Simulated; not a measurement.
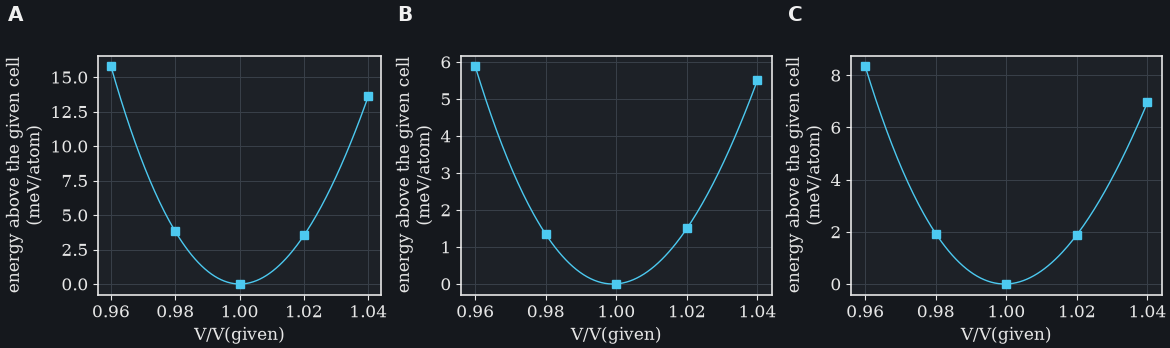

Each panel shows the energy above the given cell against V/V(given) for one of these solids: Hf₃Te₂, I4/mmm (No. 139), 23.6 Å³/atom; Si₂W, I4/mmm (No. 139), 13.2 Å³/atom; TiTe₂, P-3m1 (No. 164), 25.5 Å³/atom.

Computed with an electronic-structure code: plane-wave density functional theory, PAW datasets, Gaussian smearing 0.05 eV: equation of state, the given zero-pressure cell scaled in volume with shape and atoms relaxed (as far as symmetry leaves them free). Level: BLYP with D3(BJ), no spin polarisation. The state reached is without moments.

**Match the panels to the solids.**

A is Si₂W (energy above the given cell from 0.00 meV/atom to 15.78 meV/atom); B is TiTe₂ (energy above the given cell from 0.00 meV/atom to 5.88 meV/atom); C is Hf₃Te₂ (energy above the given cell from 0.00 meV/atom to 8.34 meV/atom).

For Hf₃Te₂, limits of the calculation: no spin-orbit coupling, which matters for these elements.

For Si₂W, limits of the calculation: no spin-orbit coupling, which matters for these elements.

For TiTe₂, limits of the calculation: no spin-orbit coupling, which matters for these elements.

Time and hardware: 15 of the runs behind this (inputs of 3 to 5 atoms) took 4.5 to 54 s of wall time each (median 6 s), on 4 threads of Arm Neoverse V1 or Arm Neoverse V2. Launch command: `dft run input.yaml --threads 4 --pin off --max-ram 8192MiB --backend cpu --events-out ev --progress --plain --runs-dir out`. The hosts were shared, and the program was a development build.
